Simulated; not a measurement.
## Run report: Rb$_{2}$PtC$_{2}$, band-structure calculation (part 2 of 2)

Rb$_{2}$PtC$_{2}$ (P-3m1, 5 atoms in the cell); DFT, PBE with spin-orbit coupling, plane waves, PAW; cutoff 420 eV, 6×6×6 k-mesh, Fermi–Dirac smearing of 0.02 eV. The structure derives from a Materials Project entry. The geometry comes from this level: r2SCAN.

Geometry of the input (Å; fractional positions):
```
5.3876  0.0000  0.0000
-2.6938  4.6658  0.0000
0.0000  0.0000  5.2208
Rb 0.3333  0.6667  0.2801
Rb 0.6667  0.3333  0.7199
Pt 0.0000  0.0000  0.0000
C  0.0000  0.0000  0.6211
C  0.0000  0.0000  0.3789
```

### Output, continued
```
  k-point 33: bands = ["-90.7590", "-90.7590", "-56.1236", "-56.1236", "-41.3849", "-41.3849", "-40.9691", "-40.9691", "-20.9311", "-20.9311", "-20.9310", "-20.9310", "-7.3790", "-7.3790", "-5.7614", "-5.7614", "-5.6809", "-5.6809", "-5.0104", "-5.0104", "-4.8146", "-4.8146", "-4.7626", "-4.7626", "-4.6333", "-4.6333", "-1.9731", "-1.9731", "2.1082", "2.1082", "2.2518", "2.2518", "3.6361", "3.6361", "4.1752", "4.1752", "4.4793", "4.4793", "5.2314", "5.2314", "5.9857", "5.9857", "6.3684", "6.3684", "7.6159", "7.6159", "7.8840", "7.8840", "10.5979", "10.5979", "10.6243", "10.6243", "11.3257", "11.3257"]
```

### File v_z.tsv
```
# z_ang	v_es[eV]	v_tot[eV]	b_x[eV]	b_y[eV]	b_z[eV]
# format = dft-planar-average/11
# xc	pbe
# density_cutoff_ev	1680
# datasets	Rb=:simpson_from_first_knot:soft	Pt=:simpson_from_first_knot:soft	C=:simpson_from_first_knot:soft
# lattice	5.387586359	-0.000000000	0.000000000
# lattice	-2.693793180	4.665786652	0.000000000
# lattice	0.000000000	0.000000000	5.220752155
# sites	5
# site	37	0.000000000	3.110524435	1.462413804
# site	37	2.693793180	1.555262217	3.758338351
# site	78	0.000000000	0.000000000	0.000000000
# site	6	0.000000000	0.000000000	3.242353453
# site	6	0.000000000	0.000000000	1.978398702
0.000000	1.639359e0	-6.963798e0	0.000000e0	0.000000e0	0.000000e0
0.145021	1.824045e0	-6.755474e0	0.000000e0	0.000000e0	0.000000e0
0.290042	2.329330e0	-6.170825e0	0.000000e0	0.000000e0	0.000000e0
0.435063	3.048415e0	-5.326073e0	0.000000e0	0.000000e0	0.000000e0
0.580084	3.805704e0	-4.416989e0	0.000000e0	0.000000e0	0.000000e0
0.725104	4.262859e0	-3.837641e0	0.000000e0	0.000000e0	0.000000e0
0.870125	4.020335e0	-4.059191e0	0.000000e0	0.000000e0	0.000000e0
1.015146	2.967129e0	-5.257468e0	0.000000e0	0.000000e0	0.000000e0
1.160167	1.484305e0	-6.918931e0	0.000000e0	0.000000e0	0.000000e0
1.305188	9.338445e-2	-8.468220e0	0.000000e0	0.000000e0	0.000000e0
1.450209	-9.301756e-1	-9.603159e0	0.000000e0	0.000000e0	0.000000e0
1.595230	-1.359774e0	-1.003432e1	0.000000e0	0.000000e0	0.000000e0
1.740251	-1.024484e0	-9.643592e0	0.000000e0	0.000000e0	0.000000e0
1.885272	2.436853e-2	-8.448953e0	0.000000e0	0.000000e0	0.000000e0
2.030293	1.571004e0	-6.678148e0	0.000000e0	0.000000e0	0.000000e0
2.175313	3.266769e0	-4.727169e0	0.000000e0	0.000000e0	0.000000e0
2.320334	4.753796e0	-3.002530e0	0.000000e0	0.000000e0	0.000000e0
2.465355	5.821946e0	-1.754423e0	0.000000e0	0.000000e0	0.000000e0
2.610376	6.244890e0	-1.263364e0	0.000000e0	0.000000e0	0.000000e0
2.755397	5.821946e0	-1.754423e0	0.000000e0	0.000000e0	0.000000e0
2.900418	4.753796e0	-3.002530e0	0.000000e0	0.000000e0	0.000000e0
3.045439	3.266769e0	-4.727169e0	0.000000e0	0.000000e0	0.000000e0
3.190460	1.571004e0	-6.678148e0	0.000000e0	0.000000e0	0.000000e0
3.335481	2.436853e-2	-8.448953e0	0.000000e0	0.000000e0	0.000000e0
3.480501	-1.024484e0	-9.643592e0	0.000000e0	0.000000e0	0.000000e0
3.625522	-1.359774e0	-1.003432e1	0.000000e0	0.000000e0	0.000000e0
3.770543	-9.301756e-1	-9.603159e0	0.000000e0	0.000000e0	0.000000e0
3.915564	9.338445e-2	-8.468220e0	0.000000e0	0.000000e0	0.000000e0
4.060585	1.484305e0	-6.918931e0	0.000000e0	0.000000e0	0.000000e0
4.205606	2.967129e0	-5.257468e0	0.000000e0	0.000000e0	0.000000e0
4.350627	4.020335e0	-4.059191e0	0.000000e0	0.000000e0	0.000000e0
4.495648	4.262859e0	-3.837641e0	0.000000e0	0.000000e0	0.000000e0
4.640669	3.805704e0	-4.416989e0	0.000000e0	0.000000e0	0.000000e0
4.785689	3.048415e0	-5.326073e0	0.000000e0	0.000000e0	0.000000e0
4.930710	2.329330e0	-6.170825e0	0.000000e0	0.000000e0	0.000000e0
5.075731	1.824045e0	-6.755474e0	0.000000e0	0.000000e0	0.000000e0
```

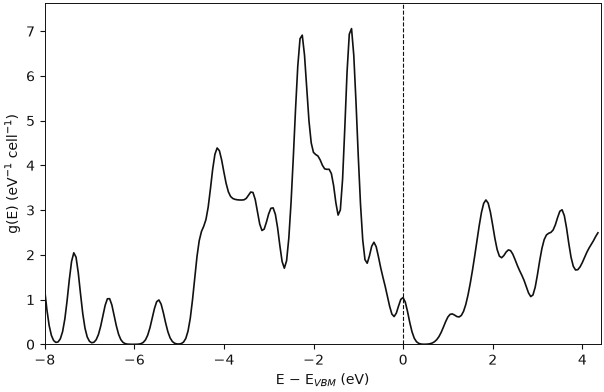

**Figure 1.** Density of states (the curve is built from the levels of the k mesh with Gaussians 0.3 eV wide, which also blur the band edges), with energies from the valence-band top. There is a gap of 0.85 eV on the k-point mesh. Small ripples come from the finite k-point mesh.

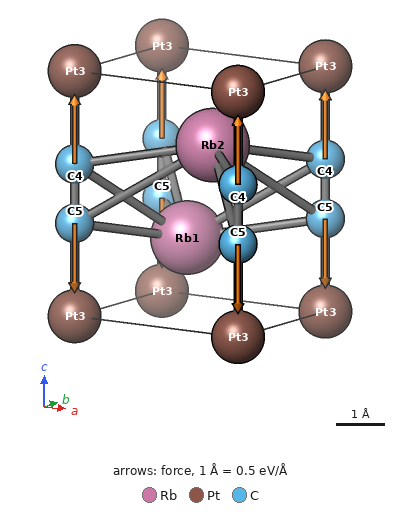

**Figure 2.** Forces on the atoms as orange arrows (ball-and-stick view of the cell of the calculation, seen slightly off an axis; atoms are numbered from 1 in the order of the input); the smallest are left out. The largest act on C4, C5 (0.75 eV/Å). The geometry is not a stationary point of this energy.

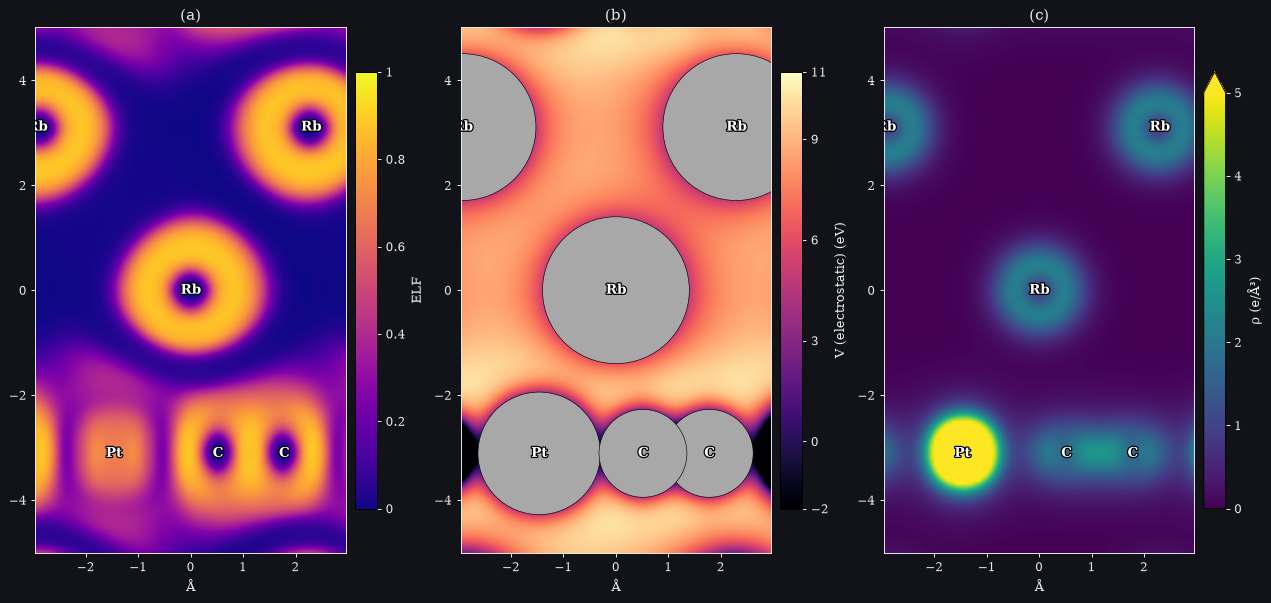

**Figure 3.** (a) ELF; (b) electrostatic potential (local pseudopotential plus Hartree) felt by an electron; (c) valence charge density (pseudo) on the (110) plane of the conventional cell. Grey discs, where drawn, cover atomic cores. Atoms in the plane: Rb, Pt and C. C–C (1.26 Å): ρ at the midpoint is about 2.6 e/Å³, a local maximum along the line; the ELF peaks at about 0.85 between the atoms (inside overlapping PAW spheres, so only a guide); a multiple bond by its length, whose ELF region spreads away from the axis. Pt–C (1.98 Å): ρ is about 1.1 e/Å³ halfway; the ELF is about 0.25 at the midpoint. Away from the nuclei the density in this plane falls to 0.005 e/Å³ at its lowest. The strong features right at Rb and Pt lie inside the PAW spheres (semicore, d or f shells) and say nothing about bonding. Outside the cores the potential energy rises away from the atoms and is highest about 1.5 Å from the nearest atoms; outside the discs it spans about 11 eV, and its zero is arbitrary. In a PAW calculation such maps are meaningful between the atoms, not at the nuclei.

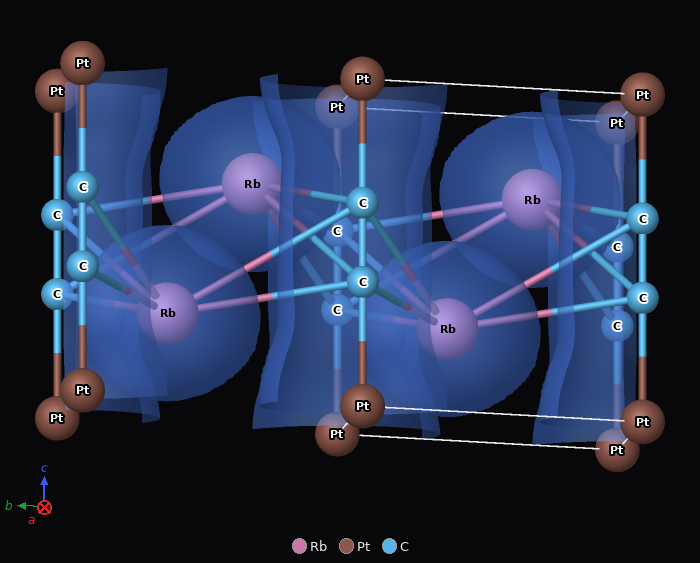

**Figure 4.** Isosurface of the valence charge density (pseudo) at 0.1 e/Å³ (blue), seen at an oblique angle. Sticks mark near contacts. The outline is the cell set on symmetry axes. At this value the density is joined into chains; it holds about 95 % of the electrons treated as valence (semicore included). It is pinched off along the Rb–C (3.15 Å) and Rb–C (3.58 Å) contacts. On the grid the lowest density along these lines, outside the cores, is 2.6 e/Å³ (C–C, 1.26 Å), 1 e/Å³ (Pt–C, 1.98 Å), 0.08 e/Å³ (Rb–C, 3.15 Å) and 0.06 e/Å³ (Rb–C, 3.58 Å).

### Results in brief

| quantity | value |
| --- | --- |
| outcome | converged |
| space group (tolerance 0.01 Å) | P-3m1 (164) |
| electrons treated | 44 |
| free energy | −19595.4923 eV |
| Fermi energy | 6.855 eV |
| gap on the k-point mesh | 0.85 eV |
| net moment of the cell | 0.00 μB |
| integrated absolute moment | 0.00 μB |
| pressure | 1.03 GPa |
| largest force (length of the vector) | 0.754 eV/Å |
| wall time | 10 s (CPU time 38 s) |
| peak memory | 1 GiB |

Hardware used: 4 threads of Intel Xeon 6975P-C (Granite Rapids). The host was shared with other jobs. The program was a development build.
